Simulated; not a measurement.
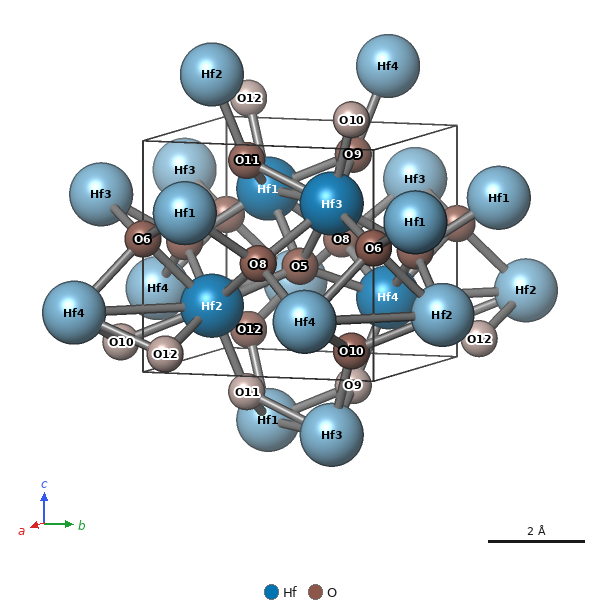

Figure 1. The input geometry of run A (ball-and-stick view of the cell of the calculation, seen slightly off an axis; neighbours outside the cell are drawn fainter; atoms are numbered from 1 in the order of the input).

**What a change does: single-point calculation on HfO2**

System: HfO2 (P2₁2₁2, 12 atoms in the cell).
Method of run A: DFT PBE, scalar-relativistic, plane waves, PAW, no spin polarisation.

The structure derives from a Materials Project entry. Text and figures count atoms from 1; the logs count them from 0 in places.

### Input, run A
```yaml
crystal:
  lattice:
    - [5.0803194, 0.0, 0.0]
    - [0.0, 5.16486745, 0.0]
    - [0.0, 0.0, 4.89088365]
  atoms:
    - { symbol: Hf, position: [0.27740918, 0.28179958, 0.72793206] }
    - { symbol: Hf, position: [0.77740918, 0.21820042, 0.27206794] }
    - { symbol: Hf, position: [0.72259082, 0.71820042, 0.72793206] }
    - { symbol: Hf, position: [0.22259082, 0.78179958, 0.27206794] }
    - { symbol: O, position: [0.5, 0.5, 0.42437501] }
    - { symbol: O, position: [0.0, 0.0, 0.57562499] }
    - { symbol: O, position: [0.5, 0.0, 0.51094555] }
    - { symbol: O, position: [0.0, 0.5, 0.48905445] }
    - { symbol: O, position: [0.31318468, 0.66364878, 0.89546538] }
    - { symbol: O, position: [0.81318468, 0.83635122, 0.10453462] }
    - { symbol: O, position: [0.68681532, 0.33635122, 0.89546538] }
    - { symbol: O, position: [0.18681532, 0.16364878, 0.10453462] }
basis:
  ecutwfc: 500
  fft_grid_basis: typed
kpoints:
  mp_grid: { grid: [6, 6, 6] }
hamiltonian:
  xc: pbe
scf:
  occupations: { method: gaussian, width: 0.05 }
output:
  forces: true
  stress: true
  eigenvalues: true
  bader: true
  write_density: true
  volumetric_format: npy
  elf: true
```

Command:
```bash
dft run input.yaml --threads 2 --pin off --max-ram 4096MiB --backend cpu --events-out ev --progress --plain --runs-dir out
```

Hardware: 2 threads of Intel Xeon @ 2.50GHz (Skylake/Cascade Lake), 32 GiB of memory available, shared host.

### Output, shortened to warnings, some set-up lines, iterations and results (run A)
```
Basis set: ecut = 500 eV, 3229 PW (Γ), exchange–correlation on 80×80×72 points (8 copies of the dense FFT grid, shifted against one another)
Symmetry: 4 space group operations
k-points: 64 of 216 (time reversal used)
Initial density: superposition of atomic densities (neutral atoms: chi_scale 0, normalization atom), corrected by the library's trained network
[...]
SCF iter   1: F=—  HF=-67445.551043 eV  |F-HF|=—  |Δ(HF+E_count)|=         —  Δρ=4.03e-3  dr2=9.65e-3  ethr=1.77e-3  ⟨swp⟩=5.5  Hψ=18393  notcnv=0  defer=186
SCF iter   2: F=—  HF=-67445.550931 eV  |F-HF|=—  |Δ(HF+E_count)|=   1.12e-4  Δρ=1.98e-3  dr2=2.00e-3  ethr=6.35e-6  ⟨swp⟩=2.0  Hψ=11610  notcnv=0  defer=207
SCF iter   3: F=—  HF=-67445.551601 eV  |F-HF|=—  |Δ(HF+E_count)|=   6.70e-4  Δρ=8.57e-4  dr2=4.74e-4  ethr=1.32e-6  ⟨swp⟩=2.0  Hψ=8923  notcnv=0  defer=207
SCF iter   4: F=—  HF=-67445.551838 eV  |F-HF|=—  |Δ(HF+E_count)|=   2.37e-4  Δρ=1.96e-4  dr2=5.82e-5  ethr=3.12e-7  ⟨swp⟩=2.0  Hψ=9087  notcnv=0  defer=207
SCF iter   5: F=—  HF=-67445.551874 eV  |F-HF|=—  |Δ(HF+E_count)|=   3.65e-5  Δρ=1.16e-4  dr2=2.08e-5  ethr=3.83e-8  ⟨swp⟩=2.0  Hψ=10200  notcnv=0  defer=207
SCF iter   6: F=—  HF=-67445.551876 eV  |F-HF|=—  |Δ(HF+E_count)|=   1.74e-6  Δρ=3.87e-5  dr2=3.01e-6  ethr=1.37e-8  ⟨swp⟩=2.0  Hψ=8478  notcnv=0  defer=207
SCF iter   7: F=—  HF=-67445.551876 eV  |F-HF|=—  |Δ(HF+E_count)|=   5.40e-7  Δρ=2.03e-5  dr2=5.02e-7  ethr=1.98e-9  ⟨swp⟩=2.0  Hψ=9100  notcnv=0  defer=207
SCF iter   8: F=-67445.551876 eV  HF=-67445.551876 eV  |F-HF|=2.15e-8  |Δ(HF+E_count)|=   2.50e-8  Δρ=7.78e-6  dr2=6.38e-8  ethr=6.58e-11  ⟨swp⟩=10.0  Hψ=24605  notcnv=0
SCF 1 converged in 8 iterations: F = -67445.551876 eV  dr2 = 6.38e-8
SCF converged after 8 iterations
Free energy (F): -67445.551876 eV
Harris-Foulkes:  -67445.551876 eV  (|F-HF|=2.15e-8)
Internal energy: -67445.551876 eV  (E = F + TS)
E sigma→0 (E₀):  -67445.551876 eV
Fermi energy:    17.809967 eV
--- Per-component energies (eV) ---
  E_band       = 251.569516
  E_kinetic    = 3096.720610
  E_local      = -22941.011161  (includes V_loc(G=0)·N_el)
  E_nonlocal   = -4584.072861
  E_hartree    = 10547.278523
  E_xc         = -1793.756845
  E_vxc        = -1822.874692  (∫ρ·V_xc dr)
  E_paw        = -28976.977288  (= ΣΔE_a)
  E_vpaw       = 5408.251498  (= ΣTr[D̂ρ^β])
  E_aug_tail   = 0.008217  (compensation charges beyond the density's cutoff)
  E_ewald      = -22793.741071
  E_smearing   = -0.000000  (= −TS)
  E_closure    = 0.000000  (closes the sum)
  Σ components = -67445.551876   (vs F -67445.551876, Δ=0.00e0)
--- Forces (eV/Å), atoms counted from 1 ---
  atom   1  Hf    -0.06521201    -0.06186442     0.03457019
  atom   2  Hf    -0.06521201     0.06186442    -0.03457019
  atom   3  Hf     0.06521201     0.06186442     0.03457019
  atom   4  Hf     0.06521201    -0.06186442    -0.03457019
  atom   5  O      0.00000000     0.00000000    -0.17145784
  atom   6  O      0.00000000    -0.00000000     0.17145784
  atom   7  O      0.00000000     0.00000000     0.00346883
  atom   8  O      0.00000000     0.00000000    -0.00346883
  atom   9  O     -0.04394875     0.07890474    -0.16270908
  atom  10  O     -0.04394875    -0.07890474     0.16270908
  atom  11  O      0.04394875    -0.07890474    -0.16270908
  atom  12  O      0.04394875     0.07890474     0.16270908
  max |Σ_I F_I| component: 2.78e-17 eV/Å
--- Stress (GPa, compression-positive) ---
        9.348551       0.000000       0.000000
        0.000000      10.076486       0.000000
        0.000000       0.000000      10.353524
  P = ⅓ Tr σ = 9.9262 GPa (99.262 kbar)
--- Bader charges: 12 sites ---
  site symbol  charge [e]  shift [e]
     0     Hf      2.6330     0.0056
     1     Hf      2.6330     0.0056
     2     Hf      2.6330     0.0056
     3     Hf      2.6330     0.0056
     4      O     -1.3215     0.0024
     5      O     -1.3215     0.0024
     6      O     -1.3127     0.0032
     7      O     -1.3127     0.0032
     8      O     -1.3160     0.0028
     9      O     -1.3160     0.0028
    10      O     -1.3160     0.0028
    11      O     -1.3160     0.0028
  estimated error of the sums over rays = 2.9e-4 e
```

For run B the input was changed thus:
```diff
-  xc: pbe
+  xc: r2scan
-  elf: true
```

What does this change do to the results?

The total energies belong to different methods, so their difference says nothing on which is more stable or more accurate. The gap on the mesh goes from 3.86 to 4.38 eV. The pressure goes from 9.93 to 3.99 GPa. The largest force goes from 0.186 to 0.096 eV/Å. The functional changes from PBE to r2SCAN. The number of SCF iterations is the same.

### Output, shortened to warnings, some set-up lines, iterations and results (run B)
```
Basis set: ecut = 500 eV, 3229 PW (Γ), exchange–correlation on 160×160×144 points (64 copies of the dense FFT grid, shifted against one another)
Symmetry: 4 space group operations
k-points: 64 of 216 (time reversal used)
Initial density: superposition of atomic densities (neutral atoms: chi_scale 0, normalization atom), corrected by the library's trained network
[...]
SCF iter   1: F=—  HF=-67504.518162 eV  |F-HF|=—  |Δ(HF+E_count)|=         —  Δρ=1.19e-2  dr2=1.52e-1  dr2_τ=8.61e-1  ethr=1.77e-3  ⟨swp⟩=6.0  Hψ=18723  notcnv=0  defer=81
SCF iter   2: F=—  HF=-67504.739646 eV  |F-HF|=—  |Δ(HF+E_count)|=   2.21e-1  Δρ=6.22e-3  dr2=3.90e-2  dr2_τ=5.85e-3  ethr=9.99e-5  ⟨swp⟩=2.0  Hψ=12131  notcnv=0  defer=541
SCF iter   3: F=—  HF=-67504.735768 eV  |F-HF|=—  |Δ(HF+E_count)|=   3.88e-3  Δρ=3.81e-3  dr2=8.39e-3  dr2_τ=1.87e-3  ethr=2.57e-5  ⟨swp⟩=2.0  Hψ=8932  notcnv=0  defer=285
SCF iter   4: F=—  HF=-67504.735569 eV  |F-HF|=—  |Δ(HF+E_count)|=   1.99e-4  Δρ=1.04e-3  dr2=1.06e-3  dr2_τ=1.77e-4  ethr=5.52e-6  ⟨swp⟩=2.0  Hψ=7139  notcnv=0  defer=285
SCF iter   5: F=—  HF=-67504.735548 eV  |F-HF|=—  |Δ(HF+E_count)|=   2.09e-5  Δρ=2.44e-4  dr2=6.18e-5  dr2_τ=9.24e-6  ethr=6.96e-7  ⟨swp⟩=2.0  Hψ=8952  notcnv=0  defer=285
SCF iter   6: F=—  HF=-67504.735568 eV  |F-HF|=—  |Δ(HF+E_count)|=   1.99e-5  Δρ=1.12e-4  dr2=1.55e-5  dr2_τ=1.87e-6  ethr=4.07e-8  ⟨swp⟩=2.0  Hψ=9187  notcnv=0  defer=285
SCF iter   7: F=—  HF=-67504.735569 eV  |F-HF|=—  |Δ(HF+E_count)|=   6.61e-7  Δρ=2.47e-5  dr2=7.88e-7  dr2_τ=1.01e-7  ethr=1.02e-8  ⟨swp⟩=2.0  Hψ=9042  notcnv=0  defer=285
SCF iter   8: F=-67504.735569 eV  HF=-67504.735569 eV  |F-HF|=1.12e-8  |Δ(HF+E_count)|=   1.27e-7  Δρ=6.87e-6  dr2=6.06e-8  dr2_τ=6.10e-9  ethr=6.58e-11  ⟨swp⟩=8.0  Hψ=26880  …
SCF 1 converged in 8 iterations: F = -67504.735569 eV  dr2 = 6.06e-8
SCF converged after 8 iterations
Free energy (F): -67504.735569 eV
Harris-Foulkes:  -67504.735569 eV  (|F-HF|=1.12e-8)
Internal energy: -67504.735569 eV  (E = F + TS)
E sigma→0 (E₀):  -67504.735569 eV
Fermi energy:    17.680945 eV
--- Per-component energies (eV) ---
  E_band       = 137.942888
  E_kinetic    = 3106.515213
  E_local      = -22949.726840  (includes V_loc(G=0)·N_el)
  E_nonlocal   = -4608.267483
  E_hartree    = 10553.918572
  E_xc         = -1726.071867
  E_vxc        = -2023.947851  (∫ρ·V_xc dr)
  E_paw        = -29088.400815  (= ΣΔE_a)
  E_vpaw       = 5394.932575  (= ΣTr[D̂ρ^β])
  E_aug_tail   = 0.008161  (compensation charges beyond the density's cutoff)
  E_vtau       = 110.583396  (kinetic-family band-sum trace: ∫τ·v_τ [+ j·A + Jᵃ·Aᵃ] dr)
  E_ewald      = -22793.741071
  E_core_change = 1.030560  (= ΣΔE_core)
  E_smearing   = -0.000000  (= −TS)
  E_closure    = 0.000000  (closes the sum)
  Σ components = -67504.735569   (vs F -67504.735569, Δ=0.00e0)
--- Forces (eV/Å), atoms counted from 1 ---
  atom   1  Hf    -0.04360108    -0.04361324     0.03149539
  atom   2  Hf    -0.04360108     0.04361324    -0.03149539
  atom   3  Hf     0.04360108     0.04361324     0.03149539
  atom   4  Hf     0.04360108    -0.04361324    -0.03149539
  atom   5  O      0.00000000     0.00000000    -0.06634030
  atom   6  O      0.00000000     0.00000000     0.06634030
  atom   7  O     -0.00000000    -0.00000000     0.00028315
  atom   8  O     -0.00000000     0.00000000    -0.00028315
  atom   9  O     -0.02830979     0.04018310    -0.08220950
  atom  10  O     -0.02830979    -0.04018310     0.08220950
  atom  11  O      0.02830979    -0.04018310    -0.08220950
  atom  12  O      0.02830979     0.04018310     0.08220950
  max |Σ_I F_I| component: 6.94e-18 eV/Å
--- Stress (GPa, compression-positive) ---
        3.698926       0.000000       0.000000
        0.000000       4.123244       0.000000
        0.000000       0.000000       4.141074
  P = ⅓ Tr σ = 3.9877 GPa (39.877 kbar)
--- Bader charges: 12 sites ---
  site symbol  charge [e]  shift [e]
     0     Hf      2.7220     0.0057
     1     Hf      2.7221     0.0057
     2     Hf      2.7221     0.0057
     3     Hf      2.7220     0.0057
     4      O     -1.3663     0.0025
     5      O     -1.3663     0.0025
     6      O     -1.3562     0.0033
     7      O     -1.3562     0.0033
     8      O     -1.3608     0.0028
     9      O     -1.3608     0.0028
    10      O     -1.3608     0.0028
    11      O     -1.3608     0.0028
  estimated error of the sums over rays = 3.0e-4 e
```

### The two runs side by side

```tsv
quantity	run A	run B
outcome	converged	converged
free energy per atom (eV)	−5620.4627	−5625.3946
gap on the mesh (eV)	3.86	4.38
pressure (GPa)	9.93	3.99
largest force (eV/Å)	0.186	0.096
SCF iterations	8	8
irreducible k-points	64	64
plane waves at Γ	3229	3229
wall time (shared host)	2.1 min	2.2 min
```

For both runs: Spin–orbit coupling is left out, which matters for Hf. For run A: The cell is under a pressure of 9.9 GPa at this level, so it is not at its volume of zero pressure.
